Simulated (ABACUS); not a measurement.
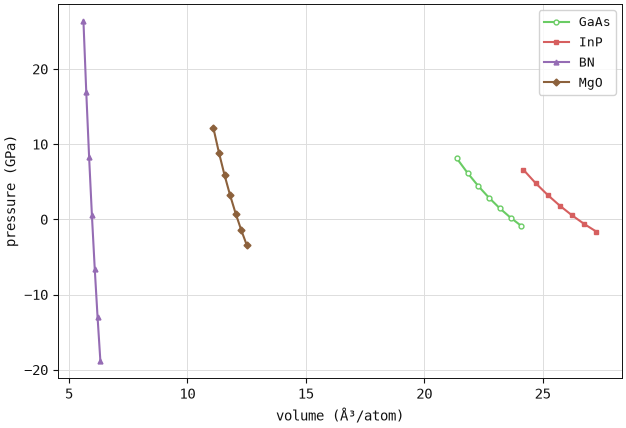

Computed with ABACUS 3.10.1: DFT in plane waves or numerical atomic orbitals with pseudopotentials, no spin polarisation; energies at scaled volumes of the given cell, shape and fractions fixed, counted from the fit's minimum, third-order Birch-Murnaghan fit. Level: PBE.

- occupations: Fermi–Dirac
- smearing width: 0.05 eV
- potentials: PseudoDojo NC SR 0.4.1 PBE standard

Caption: Pressure against volume, with one curve for each compound, for BN, GaAs, InP and MgO (all in space group P6_3mc (No. 186)).

Settings that differ: GaAs: density cutoff 4570 eV, wave cutoff 1140 eV, k mesh 8×8×4; InP: density cutoff 3860 eV, wave cutoff 966 eV, k mesh 7×7×4; BN: density cutoff 5440 eV, wave cutoff 1360 eV, k mesh 12×12×6; MgO: density cutoff 4570 eV, wave cutoff 1140 eV, k mesh 9×9×6.

The fitted equilibrium volumes, smallest first, are BN 5.978, MgO 12.125, GaAs 23.736, InP 26.474 Å³/atom. The fitted bulk moduli, smallest first, are InP 59.3, GaAs 60.2, MgO 114.8, BN 370.0 GPa. For GaAs, the pressure falls from 8.10 GPa at volume 21.38 Å³/atom to −0.89 GPa at 24.11 Å³/atom, and changes sign near 23.74 Å³/atom. For InP, the pressure falls from 6.61 GPa at volume 24.18 Å³/atom to −1.64 GPa at 27.27 Å³/atom, and changes sign near 26.48 Å³/atom. For BN, the pressure falls from 26.40 GPa at volume 5.6110 Å³/atom to −18.88 GPa at 6.3273 Å³/atom, and changes sign near 5.98 Å³/atom.

Keep in mind: home made orbitals (BN); the atomic fractions, and in a volume scan the shape, are frozen while scaling, which makes layered, chain and framework solids too stiff.

Time and hardware: 32 timed runs behind this (PBE equation of state; inputs of 4 atoms) took 16 s to 2.8 min of wall time each (median 18 s), on 4 MPI ranks of various AMD EPYC and Intel Xeon processors. Launch command: `OMP_NUM_THREADS=1 mpirun -np 4 abacus > log`. The hosts were shared with other jobs, which can slow a run.
